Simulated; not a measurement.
A series of calculations on ZrS$_{2}$

**1. Relaxation**

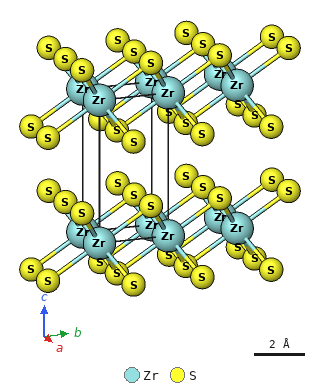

Crystalline ZrS₂ (set up in P-3m1), before the relaxation. A ball-and-stick model of the cell of the calculation, repeated 1 × 2 × 1 with one cell outlined, seen slightly off an axis.

Case: volume × 1.10, shape and atoms relaxed.

Method: DFT PBEsol+D3(BJ), scalar-relativistic, plane waves, PAW.

Input file:
```yaml
crystal:
  lattice:
    - [3.6611397259, 0.0, 0.0]
    - [-1.830569863, 3.1706400094, 0.0]
    - [0.0, 0.0, 5.8221355057]
  atoms:
    - { symbol: Zr, position: [0.0, 0.0, 0.0] }
    - { symbol: S, position: [0.6666666667, 0.3333333333, 0.7466197532] }
    - { symbol: S, position: [0.3333333333, 0.6666666667, 0.2533802468] }
basis:
  ecutwfc: 420
kpoints:
  mp_grid: { grid: [12, 12, 6] }
hamiltonian:
  xc: pbesol
  dispersion: d3bj
scf:
  occupations: { method: gaussian, width: 0.01 }
output:
  forces: true
  stress: true
  eigenvalues: true
relax:
  adjacent_minimum: "off"
  f_tol: 0.01
  max_steps: 30
  cell: { stress_tol: 0.1, fix: [volume] }
```

Run as
```bash
dft run input.yaml --threads 1 --pin off --max-ram 2560MiB --backend cpu --events-out ev --progress --plain --runs-dir out
```

Q: Where does the relaxation end?

A: The largest moves relative to the cell, 0.047 Å, are those of S2 and S3. S2 goes along +c. Zr stays in place. The drawn cell changes at constant volume: a = b 3.661 → 3.632 Å (−0.8 %), c 5.822 → 5.915 Å (+1.6 %). Near-neighbour distances that change, for instance: Zr1–S2 2.578 → 2.551 Å. The space group stays P-3m1 (No. 164). The energy falls by 20.9 meV per cell of the calculation in 2 accepted moves (4 points after the start). The largest force component goes from 0.42 to 0.0018 eV/Å. The pressure goes from −5.31 to −2.59 GPa. The line search rejected the trial step at point 1 of the run, counted from 0. At 1 point the geometry stayed and the basis and grid were re-selected for the new cell (energy shift of less than 0.05 meV per cell of the calculation at most each time).

Step by step:

| step | E − E(0), meV/atom | largest force component, eV/Å | pressure, GPa | note |
| --- | --- | --- | --- | --- |
| 0 | 0.00 | 0.4203 | -5.31 |  |
| 1 | 1.19 | 0.5356 | 0.01 | rejected |
| 2 | -6.78 | 0.0407 | -3.02 |  |
| 3 | -6.97 | 0.0018 | -2.59 |  |
| 4 | -6.97 | 0.0018 | -2.59 | same geometry, new basis |

The end point in the same view:

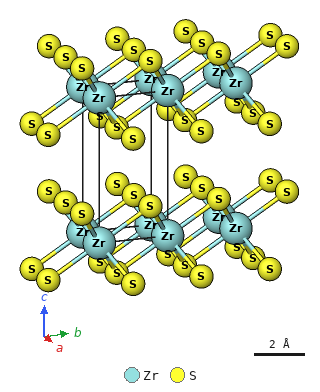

**2. Relaxation**

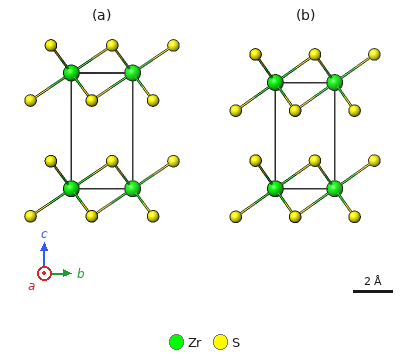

The structure of solid ZrS₂ (set up in P-3m1) before (left) and after (right) a relaxation, at one scale.

The picture is a ball-and-stick view of the cell of the calculation, seen along the a axis.

Computed with an electronic-structure code, DFT PBEsol+D3(BJ), scalar-relativistic, plane waves, PAW.

Input
```yaml
crystal:
  lattice:
    - [3.6913825498, 0.0, 0.0]
    - [-1.8456912749, 3.1968310632, 0.0]
    - [0.0, 0.0, 6.04107701]
  atoms:
    - { symbol: Zr, position: [0.0, 0.0, 0.0] }
    - { symbol: S, position: [0.66666667, 0.33333333, 0.76209003] }
    - { symbol: S, position: [0.33333333, 0.66666667, 0.23790997] }
basis:
  ecutwfc: 420
kpoints:
  mp_grid: { grid: [12, 12, 6] }
hamiltonian:
  xc: pbesol
  dispersion: d3bj
scf:
  occupations: { method: gaussian, width: 0.02 }
output:
  forces: true
  stress: true
  eigenvalues: true
relax:
  adjacent_minimum: "off"
  f_tol: 0.005
  max_steps: 80
  cell: { stress_tol: 0.05 }
```

Launched with:
```bash
dft run input.yaml --threads 1 --pin off --max-ram 2560MiB --backend cpu --events-out ev --progress --plain --runs-dir out
```

Question: Describe what moved and what it gained.

Answer: Over 5 accepted moves (6 points after the start) the energy falls by 46.3 meV per atom. Largest force component: 0.13 eV/Å at the start, 0.00035 eV/Å at the end. The pressure goes from −4.65 to 0.00 GPa. At 1 point the geometry stayed and the basis and grid were re-selected for the new cell (energy shift of 0.2 meV per atom at most each time). The largest moves relative to the cell, 0.15 Å, are those of S2 and S3. S2 goes along −c. Zr stays in place. The drawn cell changes as follows: a = b 3.691 → 3.578 Å (−3.1 %), c 6.041 → 5.541 Å (−8.3 %); the volume changes by −13.8 %. Near-neighbour distances that change, for instance: Zr1–S2 2.571 → 2.534 Å. The space group stays P-3m1 (No. 164).

**3. A change**

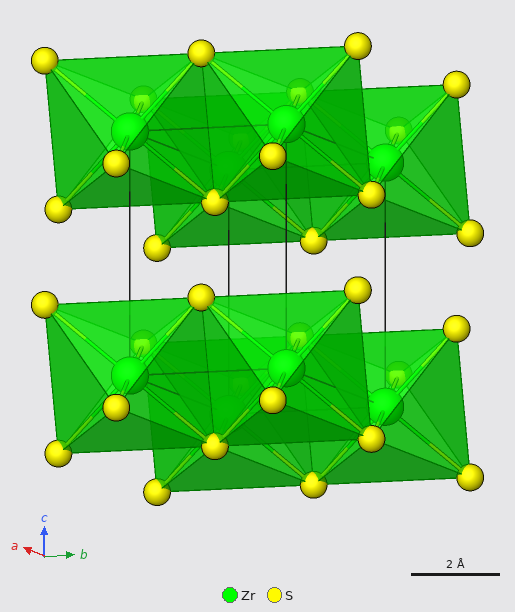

The starting point is solid ZrS₂ (set up in P-3m1). A polyhedral model of the cell of the calculation, seen from a free direction.

These are results of an electronic-structure code, DFT PBEsol, scalar-relativistic, plane waves, PAW, not measurements. (plane-wave cutoff 420 eV; k-point mesh 12 × 12 × 6; occupations gaussian; smearing width 0.02 eV; no spin polarisation)

Now this is done to it. Biaxial strain in the a–b plane, −2.0 %, is applied. The c axis and the atoms are relaxed.

**What is the effect?**

The energy rises by 9.1 meV per atom. The pressure goes from 0.0 to 2.3 GPa. The principal stresses (compression positive) are 0.0 GPa along c and 3.4 GPa across it. The volume changes by −3.6 %, with a = b 3.627 → 3.555 Å (−2.0 %), c 5.887 → 5.911 Å (+0.4 %). The largest moves relative to the cell, 0.029 Å, are those of S atoms. Zr stays in place. Near-neighbour distances before and after: S–Zr 2.549 → 2.535 Å. The space group stays P-3m1 (No. 164).

Drawn alike, the variant:

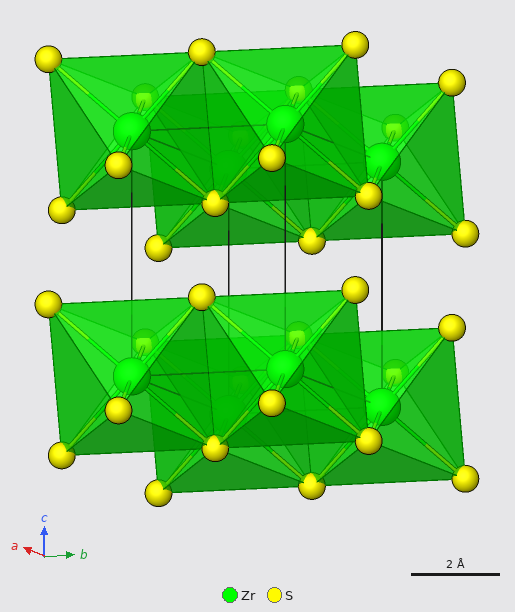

Limits of the set-up: without a dispersion correction the spacing of layers or molecules that only dispersion holds together is unreliable.

**4. A change**

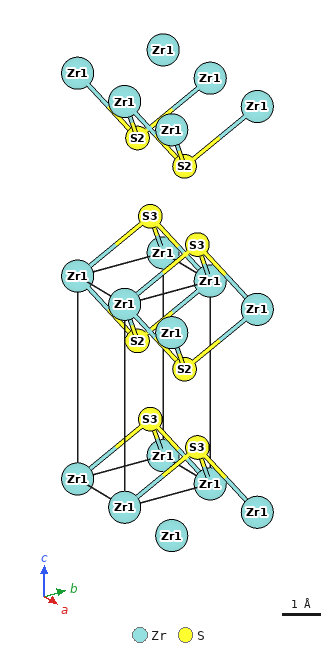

Reference structure: crystalline ZrS2 (set up in P-3m1). The picture is a ball-and-stick view of the cell of the calculation, repeated 2 × 1 × 2 with one cell outlined, seen slightly off an axis.

The calculation used an electronic-structure code, DFT PBEsol+D3(BJ), scalar-relativistic, plane waves, PAW. Set-up: plane-wave cutoff 420 eV; k-point mesh 12 × 12 × 6; occupations gaussian; smearing width 0.01 eV; no spin polarisation.

Now this is done to it. The volume is changed by +3.0 %. The cell's shape and the atoms are relaxed at that volume.

Input
```yaml
crystal:
  lattice:
    - [3.6136315153, 0.0, 0.0]
    - [-1.8068157577, 3.1294966921, 0.0]
    - [0.0, 0.0, 5.59592295]
  atoms:
    - { symbol: Zr, position: [0.0, 0.0, 0.0] }
    - { symbol: S, position: [0.6666666667, 0.3333333333, 0.7353243474] }
    - { symbol: S, position: [0.3333333333, 0.6666666667, 0.2646756526] }
basis:
  ecutwfc: 420
kpoints:
  mp_grid: { grid: [12, 12, 6] }
hamiltonian:
  xc: pbesol
  dispersion: d3bj
scf:
  occupations: { method: gaussian, width: 0.01 }
output:
  forces: true
  stress: true
  eigenvalues: true
relax:
  adjacent_minimum: "off"
  f_tol: 0.01
  max_steps: 30
  cell: { stress_tol: 0.1, fix: [volume] }
```

Launched with:
```bash
dft run input.yaml --threads 1 --pin off --max-ram 2560MiB --backend cpu --events-out ev --progress --plain --runs-dir out
```

Q: Predict the response.

A: The volume changes by +3.0 %, with a = b 3.578 → 3.600 Å (+0.6 %), c 5.541 → 5.639 Å (+1.8 %). The largest moves relative to the cell, 0.031 Å, are those of S2 and S3. S2 goes along +c. Zr stays in place. Some distances before and after: S–Zr 2.534 → 2.541 Å. The space group stays P-3m1 (No. 164). Energy change: +2.4 meV per atom. The pressure goes from 0.0 to −1.2 GPa.

The changed structure in the same view:

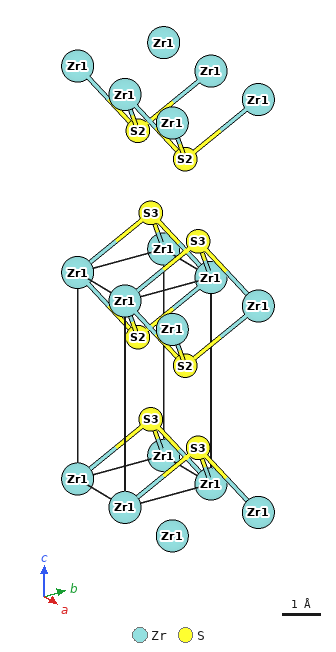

Wall times with 3 atoms in the input, where recorded: PBEsol single point, 5.1 s; PBEsol+D3(BJ) fixed-volume relaxation (2 runs), 20 to 21 s each; PBEsol cell relaxation, 24 s; PBEsol+D3(BJ) single point, 35 s; PBEsol+D3(BJ) cell relaxation, 36 s. They ran on one thread of Intel Xeon Platinum 8375C (Ice Lake) or Intel Xeon Platinum 8488C (Sapphire Rapids). Each time covers all that its run computed. The hosts were shared, so the times are rough. The program was a development build.
